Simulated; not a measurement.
## Run report: TiO₂, single-point calculation (part 2 of 2)

TiO₂ (48 atoms in the cell); DFT PBE, scalar-relativistic, plane waves, PAW, no spin polarisation; cutoff 420 eV, 2×2×1 k-mesh, Gaussian smearing of 0.05 eV. The structure derives from a Materials Project entry.

### Output, continued
```
  k-point 0: bands = ["-49.9722", "-49.9709", "-49.9681", "-49.9681", "-49.9612", "-49.9607", "-49.9578", "-49.9578", "-49.8742", "-49.8734", "-49.8693", "-49.8693", "-49.8692", "-49.8692", "-49.8671", "-49.8670", "-26.3836", "-26.3677", "-26.3677", "-26.3513", "-26.3356", "-26.3239", "-26.3239", "-26.3087", "-26.2979", "-26.2979", "-26.2937", "-26.2937", "-26.2897", "-26.2810", "-26.2810", "-26.2592", "-26.2351", "-26.2318", "-26.2318", "-26.2303", "-26.2030", "-26.1866", "-26.1866", "-26.1865",
      "-26.1803", "-26.1796", "-26.1787", "-26.1757", "-26.1751", "-26.1642", "-26.1642", "-26.1445", "-26.1356", "-26.1356", "-26.1300", "-26.1246", "-26.1246", "-26.1137", "-26.0960", "-26.0948", "-26.0948", "-26.0947", "-26.0939", "-26.0831", "-26.0831", "-26.0825", "-26.0778", "-26.0739", "-11.2296", "-10.9389", "-10.6424", "-10.5328", "-10.4464", "-10.4464", "-10.1469", "-10.1457", "-10.1044", "-10.1000", "-10.1000", "-10.0112", "-9.9847", "-9.9477", "-9.9408", "-9.9408",
      "-9.8586", "-9.8586", "-9.8543", "-9.8532", "-9.6828", "-9.6828", "-9.6364", "-9.6364", "-9.6129", "-9.5925", "-9.5783", "-9.5659", "-9.5659", "-9.5255", "-9.5080", "-9.5080", "1.8604", "1.8604", "1.9565", "1.9565", "2.0388", "2.0999", "2.1582", "2.1582", "2.1840", "2.2032", "2.2955", "2.2955", "2.3161", "2.3426", "2.4021", "2.4321", "2.4321", "2.4699", "2.5604", "2.6541", "2.6541", "2.7216", "2.7216", "2.7307",
      "2.7796", "2.7796", "2.7898", "2.8388", "2.9266", "2.9803", "2.9861", "2.9861", "3.1211", "3.1972", "3.1972", "3.2508", "3.2508", "3.3210", "3.4329", "3.5448", "3.6962", "3.7293", "3.7470", "3.7470", "3.8000", "3.8000", "3.9369", "3.9369", "4.0807", "4.0807", "4.1825", "4.1988", "4.2508", "4.2622", "4.3725", "4.3802", "4.4452", "4.4452", "4.4688", "4.6756", "4.6756", "4.7017", "4.8212", "4.8457",
      "4.8520", "4.8520", "4.8745", "4.9313", "4.9348", "4.9348", "4.9585", "4.9688", "4.9742", "4.9787", "5.0571", "5.0762", "5.1777", "5.1777", "5.2721", "5.2762", "5.3135", "5.3588", "5.3588", "5.4057", "5.4167", "5.6775", "5.6775", "5.7495", "5.8036", "5.9414", "5.9576", "5.9817", "6.0077", "6.0077", "6.0840", "6.0840", "8.9023", "9.1563", "9.1715", "9.1715", "9.2427", "9.2626", "9.3434", "9.3434",
      "9.4058", "9.4757", "9.4838", "9.5214", "9.5635", "9.5791", "9.6742", "9.6742", "9.6913", "9.9869", "9.9948", "9.9948", "10.0378", "10.0378", "10.0941", "10.0941", "10.2138", "10.2138", "10.4277", "10.4862", "10.4970", "10.4970"]
  k-point 1: bands = ["-49.9712", "-49.9712", "-49.9682", "-49.9681", "-49.9613", "-49.9613", "-49.9579", "-49.9578", "-49.8738", "-49.8738", "-49.8693", "-49.8693", "-49.8693", "-49.8692", "-49.8670", "-49.8670", "-26.3682", "-26.3682", "-26.3680", "-26.3658", "-26.3287", "-26.3238", "-26.3217", "-26.3217", "-26.3002", "-26.2987", "-26.2960", "-26.2916", "-26.2898", "-26.2726", "-26.2726", "-26.2549", "-26.2425", "-26.2425", "-26.2384", "-26.2273", "-26.2107", "-26.1912", "-26.1912", "-26.1861",
      "-26.1861", "-26.1763", "-26.1745", "-26.1745", "-26.1635", "-26.1615", "-26.1508", "-26.1508", "-26.1380", "-26.1317", "-26.1261", "-26.1229", "-26.1131", "-26.1131", "-26.0981", "-26.0981", "-26.0951", "-26.0951", "-26.0930", "-26.0925", "-26.0870", "-26.0837", "-26.0759", "-26.0759", "-11.0832", "-11.0832", "-10.5742", "-10.5742", "-10.4874", "-10.3968", "-10.2214", "-10.2214", "-10.1316", "-10.0701", "-10.0078", "-10.0078", "-9.9965", "-9.9965", "-9.9405", "-9.9402",
      "-9.8883", "-9.8412", "-9.8274", "-9.8274", "-9.6904", "-9.6810", "-9.6419", "-9.6337", "-9.6337", "-9.6156", "-9.5774", "-9.5568", "-9.5175", "-9.5057", "-9.5057", "-9.5012", "1.8259", "1.8371", "1.9329", "1.9400", "2.1323", "2.1323", "2.2118", "2.2118", "2.2364", "2.2480", "2.2635", "2.2673", "2.2939", "2.2939", "2.3277", "2.3277", "2.4360", "2.4442", "2.5445", "2.5736", "2.7036", "2.7117", "2.7713", "2.7842",
      "2.7842", "2.8886", "2.8886", "2.9101", "2.9136", "2.9136", "3.0043", "3.0043", "3.0606", "3.0953", "3.0970", "3.2694", "3.3732", "3.4016", "3.4016", "3.4391", "3.6189", "3.6585", "3.7171", "3.7901", "3.8811", "3.9155", "3.9339", "3.9339", "4.1390", "4.1390", "4.1811", "4.1868", "4.2039", "4.2720", "4.2966", "4.2966", "4.4663", "4.4663", "4.5108", "4.5108", "4.5492", "4.6811", "4.6918", "4.6918",
      "4.8351", "4.8899", "4.9175", "4.9374", "4.9374", "4.9912", "4.9912", "5.0727", "5.1299", "5.1299", "5.1495", "5.2417", "5.2417", "5.2835", "5.2835", "5.2997", "5.3629", "5.4433", "5.4433", "5.4838", "5.5037", "5.5037", "5.6225", "5.6225", "5.6419", "5.6850", "5.8367", "5.8367", "5.9471", "6.0305", "6.0616", "6.1437", "8.9814", "8.9814", "9.2511", "9.2511", "9.2784", "9.3184", "9.3263", "9.3695",
      "9.5349", "9.5349", "9.5377", "9.5377", "9.6028", "9.6493", "9.6493", "9.7473", "9.7651", "9.7651", "9.8032", "9.8157", "9.9582", "10.0379", "10.0604", "10.1404", "10.2314", "10.2564", "10.3308", "10.3500", "10.3924", "10.3924"]
  k-point 2: bands = ["-49.9703", "-49.9703", "-49.9694", "-49.9694", "-49.9596", "-49.9596", "-49.9592", "-49.9592", "-49.8725", "-49.8725", "-49.8720", "-49.8720", "-49.8675", "-49.8675", "-49.8674", "-49.8674", "-26.3777", "-26.3777", "-26.3552", "-26.3552", "-26.3339", "-26.3339", "-26.3039", "-26.3039", "-26.2991", "-26.2991", "-26.2693", "-26.2693", "-26.2489", "-26.2489", "-26.2435", "-26.2435", "-26.2421", "-26.2421", "-26.2400", "-26.2400", "-26.2257", "-26.2257", "-26.2223", "-26.2223",
      "-26.2072", "-26.2072", "-26.1705", "-26.1705", "-26.1677", "-26.1677", "-26.1557", "-26.1557", "-26.1188", "-26.1188", "-26.1188", "-26.1188", "-26.1147", "-26.1147", "-26.1061", "-26.1061", "-26.1011", "-26.1011", "-26.0907", "-26.0907", "-26.0881", "-26.0881", "-26.0755", "-26.0755", "-10.9188", "-10.9188", "-10.6234", "-10.6234", "-10.4095", "-10.4095", "-10.2553", "-10.2553", "-10.0693", "-10.0693", "-10.0166", "-10.0166", "-9.9620", "-9.9620", "-9.9407", "-9.9407",
      "-9.8777", "-9.8777", "-9.8166", "-9.8166", "-9.7571", "-9.7571", "-9.7401", "-9.7401", "-9.5914", "-9.5914", "-9.5887", "-9.5887", "-9.5376", "-9.5376", "-9.5193", "-9.5193", "1.7931", "1.7931", "1.8250", "1.8250", "2.0081", "2.0081", "2.0536", "2.0536", "2.2017", "2.2017", "2.3225", "2.3225", "2.3599", "2.3599", "2.3782", "2.3782", "2.3819", "2.3819", "2.5942", "2.5942", "2.6722", "2.6722", "2.7303", "2.7303",
      "2.8000", "2.8000", "2.9609", "2.9609", "3.0963", "3.0963", "3.1748", "3.1748", "3.2383", "3.2383", "3.3093", "3.3093", "3.4936", "3.4936", "3.5611", "3.5611", "3.5691", "3.5691", "3.7304", "3.7304", "3.8470", "3.8470", "3.9232", "3.9232", "4.0520", "4.0520", "4.0934", "4.0934", "4.2583", "4.2583", "4.3055", "4.3055", "4.3325", "4.3325", "4.5063", "4.5063", "4.5270", "4.5270", "4.6947", "4.6947",
      "4.7178", "4.7178", "4.8114", "4.8114", "4.8781", "4.8781", "4.9916", "4.9916", "5.0378", "5.0378", "5.2009", "5.2009", "5.2785", "5.2785", "5.4535", "5.4535", "5.5905", "5.5905", "5.6285", "5.6285", "5.6697", "5.6697", "5.8227", "5.8227", "5.8952", "5.8952", "5.9663", "5.9663", "6.0256", "6.0256", "6.1102", "6.1102", "9.2507", "9.2507", "9.2635", "9.2635", "9.3195", "9.3195", "9.4251", "9.4251",
      "9.4470", "9.4470", "9.4726", "9.4726", "9.5781", "9.5781", "9.6420", "9.6420", "9.6502", "9.6502", "9.6819", "9.6819", "9.8886", "9.8886", "9.9224", "9.9224", "10.1445", "10.1445", "10.2045", "10.2045", "10.2160", "10.2160"]
  k-point 3: bands = ["-49.9697", "-49.9697", "-49.9696", "-49.9696", "-49.9596", "-49.9596", "-49.9596", "-49.9596", "-49.8724", "-49.8724", "-49.8721", "-49.8721", "-49.8675", "-49.8675", "-49.8674", "-49.8674", "-26.3678", "-26.3678", "-26.3666", "-26.3666", "-26.3254", "-26.3254", "-26.3198", "-26.3198", "-26.2886", "-26.2886", "-26.2550", "-26.2550", "-26.2509", "-26.2509", "-26.2485", "-26.2485", "-26.2467", "-26.2467", "-26.2407", "-26.2407", "-26.2283", "-26.2283", "-26.2274", "-26.2274",
      "-26.2134", "-26.2134", "-26.1665", "-26.1665", "-26.1598", "-26.1598", "-26.1562", "-26.1562", "-26.1219", "-26.1219", "-26.1201", "-26.1201", "-26.1059", "-26.1059", "-26.1048", "-26.1048", "-26.0956", "-26.0956", "-26.0951", "-26.0951", "-26.0871", "-26.0871", "-26.0845", "-26.0845", "-10.8155", "-10.8155", "-10.7497", "-10.7497", "-10.3076", "-10.3076", "-10.2947", "-10.2947", "-10.1084", "-10.1084", "-10.1072", "-10.1072", "-9.9343", "-9.9343", "-9.9291", "-9.9291",
      "-9.8719", "-9.8719", "-9.8348", "-9.8348", "-9.7316", "-9.7316", "-9.7251", "-9.7251", "-9.6073", "-9.6073", "-9.5934", "-9.5934", "-9.5075", "-9.5075", "-9.5054", "-9.5054", "1.7911", "1.7911", "1.8022", "1.8022", "2.0750", "2.0750", "2.0988", "2.0988", "2.2045", "2.2045", "2.2435", "2.2435", "2.3123", "2.3123", "2.4006", "2.4006", "2.4209", "2.4209", "2.4935", "2.4935", "2.7159", "2.7159", "2.7363", "2.7363",
      "2.8346", "2.8346", "2.9904", "2.9904", "3.1428", "3.1428", "3.1857", "3.1857", "3.2085", "3.2085", "3.3107", "3.3107", "3.3228", "3.3228", "3.4802", "3.4802", "3.7871", "3.7871", "3.7915", "3.7915", "3.8159", "3.8159", "3.9884", "3.9884", "4.0092", "4.0092", "4.0287", "4.0287", "4.1860", "4.1860", "4.2338", "4.2338", "4.3060", "4.3060", "4.4539", "4.4539", "4.5919", "4.5919", "4.6492", "4.6492",
      "4.8099", "4.8099", "4.8835", "4.8835", "4.9917", "4.9917", "4.9988", "4.9988", "5.0759", "5.0759", "5.1942", "5.1942", "5.3635", "5.3635", "5.4891", "5.4891", "5.5891", "5.5891", "5.6247", "5.6247", "5.6986", "5.6986", "5.7158", "5.7158", "5.8939", "5.8939", "5.8945", "5.8945", "5.9497", "5.9497", "6.0280", "6.0280", "9.2210", "9.2210", "9.2391", "9.2391", "9.3953", "9.3953", "9.4200", "9.4200",
      "9.4686", "9.4686", "9.5051", "9.5051", "9.5567", "9.5567", "9.5902", "9.5902", "9.6736", "9.6736", "9.6829", "9.6829", "9.8616", "9.8616", "9.8954", "9.8954", "10.1689", "10.1689", "10.2608", "10.2608", "10.2909", "10.2909"]
```

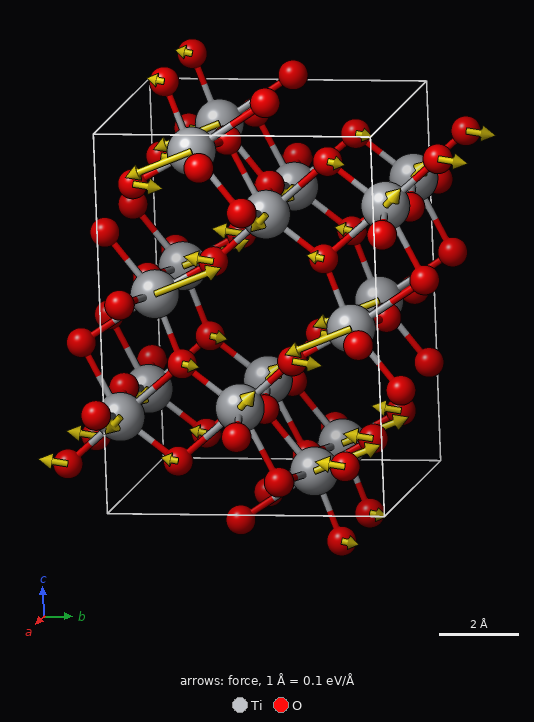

Fig. 1: Forces on the atoms as yellow arrows (ball-and-stick view of the cell of the calculation, seen slightly off an axis; bonded neighbours outside the cell are drawn too). The largest act on Ti1, Ti2, Ti3, Ti4, Ti9, Ti10 and 2 more (0.19 eV/Å); O25, O26, O27, O28, O37, O38 and 2 more (0.08 eV/Å); Ti5, Ti6, Ti7, Ti8, Ti13, Ti14 and 2 more (0.07 eV/Å). Atoms are counted from 1 in the order of the input and aren't labelled in the picture. The geometry is not a stationary point of this energy.

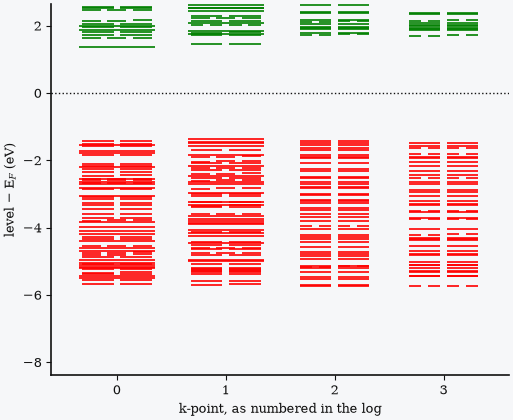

Fig. 2: Kohn–Sham levels near the Fermi level (dotted) at the few k-points that the log prints; levels within 0.02 eV of each other stand side by side. Among these points the highest filled and lowest empty levels are 2.76 eV apart, which is the gap on the mesh.

### Summary

```tsv
quantity	value
outcome	converged
space group (tolerance 0.01 Å)	C2/m (12)
electrons treated	384
free energy	−58220.2809 eV
Fermi energy	7.523 eV
gap on the k-point mesh	2.76 eV
largest force (length of the vector)	0.189 eV/Å
hardware	4 threads of Arm Neoverse N1, 98 GiB of memory available, shared host
wall time	24 s (CPU time 90 s)
peak memory	2.6 GiB
```

### Notes

The program warns: the structure was made exactly symmetric.
